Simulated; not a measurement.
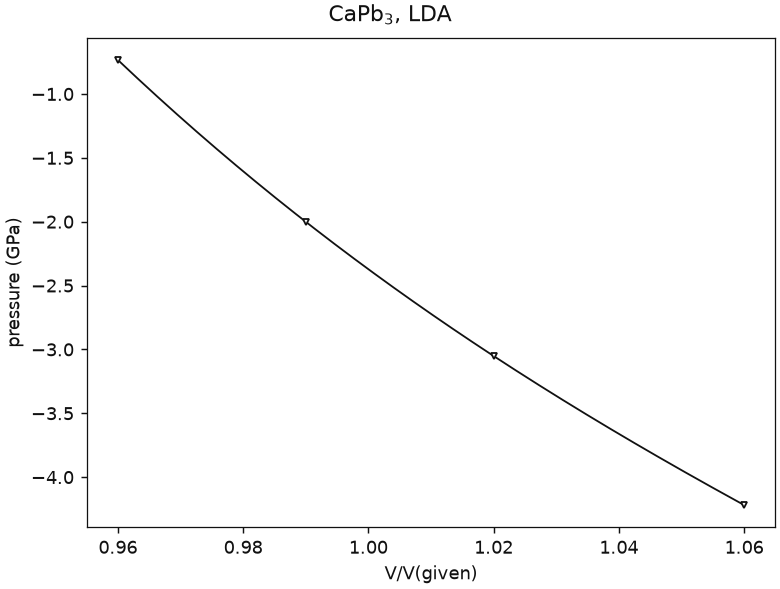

The figure shows the pressure against V/V(given) for CaPb₃, space group Pm-3m (No. 221).

The given structure:
```yaml
crystal:
  lattice:
    - [4.89100, 0.00000, 0.00000]
    - [0.00000, 4.89100, 0.00000]
    - [0.00000, 0.00000, 4.89100]
  atoms:
    - { symbol: Ca, position: [0.00000, 0.00000, 0.00000] }
    - { symbol: Pb, position: [0.00000, 0.50000, 0.50000] }
    - { symbol: Pb, position: [0.50000, 0.00000, 0.50000] }
    - { symbol: Pb, position: [0.50000, 0.50000, 0.00000] }
```

Method: periodic Kohn-Sham DFT of a crystal at fixed atoms, scaled to the stated factor times the given cell; pressure positive in compression. Level: LDA, no spin-orbit coupling.

- method: all-electron PAW
- relativity: scalar
- k mesh: 7×7×7
- occupations: Fermi–Dirac
- smearing width: 0.03 eV
- nucleus: Gaussian

V(given) is 29.25 Å³/atom.

From this curve and the settings, what does the calculation give for the largest field gradient Vzz at the same points?

The largest field gradient Vzz falls from 25.056 1e21 V/m² at V/V(given) 0.96 to 23.441 1e21 V/m² at 1.06.

| V/V(given) | largest field gradient Vzz (1e21 V/m²) |
| --- | --- |
| 0.96 | 25.056 |
| 0.99 | 24.587 |
| 1.02 | 24.075 |
| 1.06 | 23.441 |

Caveats: field gradient without spin-orbit coupling on heavy atoms; no gap: field gradients move with the k mesh; no spin-orbit coupling on heavy atoms; the volumes run don't bracket the minimum of the energy, so any equilibrium value is extrapolated.

Run times: 4 timed runs behind this (inputs of 4 atoms) took 12 s of wall time each, on one thread of Arm Neoverse V1. Launch command: `dft run input.yaml --threads 1 --pin off --max-ram 4096MiB --backend cpu --events-out ev --progress --plain --runs-dir out`. The hosts were shared with other jobs. The program was a development build.
